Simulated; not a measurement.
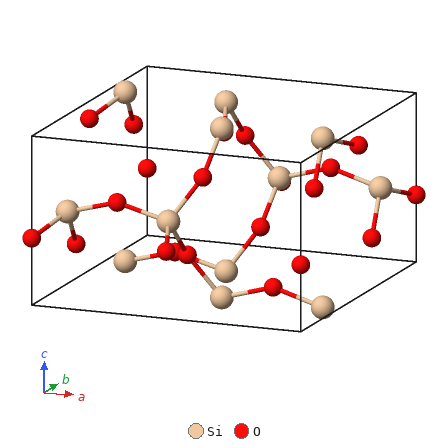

System: SiO₂, space group Ama2 (No. 40). The picture shows the conventional cell.

Starting cell:
```xyz
12
Lattice="8.2530 0.0000 0.0000 0.0000 4.3813 2.4788 0.0000 -4.3813 2.4788" Properties=species:S:1:pos:R:3 pbc="T T T"
Si    7.7360    1.4416    2.5010
Si    3.6095   -1.4416    2.5010
Si    4.6435    1.4416    2.5010
Si    0.5170   -1.4416    2.5010
O     0.0000    0.0000    2.9930
O     4.4821   -1.8937    1.2304
O     2.0632   -1.3770    2.0720
O     3.7709    1.8937    1.2304
O     6.1897    1.3770    2.0720
O     0.3556    1.8937    1.2304
O     4.1265    0.0000    2.9930
O     7.8974   -1.8937    1.2304
```

One of the inputs:
```
crystal:
  lattice:
    - [8.27706003, 0.0, 0.0]
    - [0.0, 4.40433797, 2.4810154021]
    - [0.0, -4.40433797, 2.4810154021]
  atoms:
    - { symbol: Si, position: [0.93732906, 0.66867348, 0.34023657] }
    - { symbol: Si, position: [0.43732906, 0.34023657, 0.66867348] }
    - { symbol: Si, position: [0.56267094, 0.66867348, 0.34023657] }
    - { symbol: Si, position: [0.06267094, 0.34023657, 0.66867348] }
    - { symbol: O, position: [0.0, 0.60341678, 0.60341678] }
    - { symbol: O, position: [0.54331973, 0.03192788, 0.46532553] }
    - { symbol: O, position: [0.25, 0.26123199, 0.57361252] }
    - { symbol: O, position: [0.45668027, 0.46532553, 0.03192788] }
    - { symbol: O, position: [0.75, 0.57361252, 0.26123199] }
    - { symbol: O, position: [0.04331973, 0.46532553, 0.03192788] }
    - { symbol: O, position: [0.5, 0.60341678, 0.60341678] }
    - { symbol: O, position: [0.95668027, 0.03192788, 0.46532553] }
basis:
  ecutwfc: 420
kpoints:
  mp_grid: { grid: [4, 6, 6] }
hamiltonian:
  xc: lda
scf:
  occupations: { method: gaussian, width: 0.02 }
output:
  forces: true
  stress: true
  eigenvalues: true
relax:
  adjacent_minimum: "off"
  f_tol: 0.005
  max_steps: 80
  cell: { stress_tol: 0.05 }
```

Command:
```bash
dft run input.yaml --threads 2 --pin off --max-ram 5120MiB --backend cpu --events-out ev --progress --plain --runs-dir out
```

How it was computed, with an electronic-structure code: third-order Birch-Murnaghan fit to density functional energies at scaled volumes of the given relaxed cell, shape and atoms relaxed at each volume (as far as symmetry leaves them free); energies count from the fitted minimum; plane waves with PAW datasets, Γ-centred k mesh. Level: LDA, no spin polarisation.

| setting | value |
| --- | --- |
| wave cutoff | 420 eV |
| k mesh | 4×6×6 |
| occupations | Gaussian |
| smearing width | 0.02 eV |

What does the calculation give for the energy above the minimum, pressure and gap on the k mesh against volume? The volume takes the values 14.042, 14.490, 14.938, 15.386, 15.835 Å³/atom.

A third-order Birch–Murnaghan fit gives V0 = 14.93 Å³/atom, B0 = 21.2 GPa. The energy above the minimum is 3.8 meV/atom at volume 14.042 Å³/atom and 3.4 meV/atom at 15.835 Å³/atom; the lowest computed point is at volume 14.938 Å³/atom (0.0 meV/atom). The pressure falls from 1.43 GPa at volume 14.042 Å³/atom to −1.16 GPa at 15.835 Å³/atom, and changes sign near 14.93 Å³/atom. The gap on the k mesh stays open and runs from 5.803 eV at volume 14.042 Å³/atom to 5.475 eV at 15.835 Å³/atom.

```
volume (Å³/atom)  energy above the minimum (meV/atom)  pressure (GPa)  gap on the k mesh (eV)
          14.042                                  3.8            1.43                   5.803
          14.490                                  0.9            0.66                   5.713
          14.938                                  0.0           -0.01                   5.627
          15.386                                  0.9           -0.62                   5.548
          15.835                                  3.4           -1.16                   5.475
```

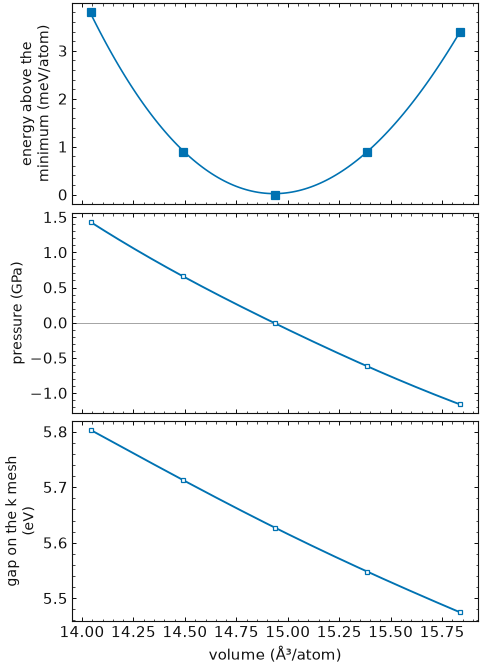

Wall times with 12 atoms in the input, where recorded: LDA fixed-volume relaxation (4 runs), 62 to 71 s each on 2 threads of Arm Neoverse V2; LDA cell relaxation, 3.8 min on 2 threads of Intel Xeon at 2.5 GHz (Skylake/Cascade Lake). The times give a sense of scale, and aren't a controlled comparison. The hosts were shared, so the times are rough. The program was a development build.
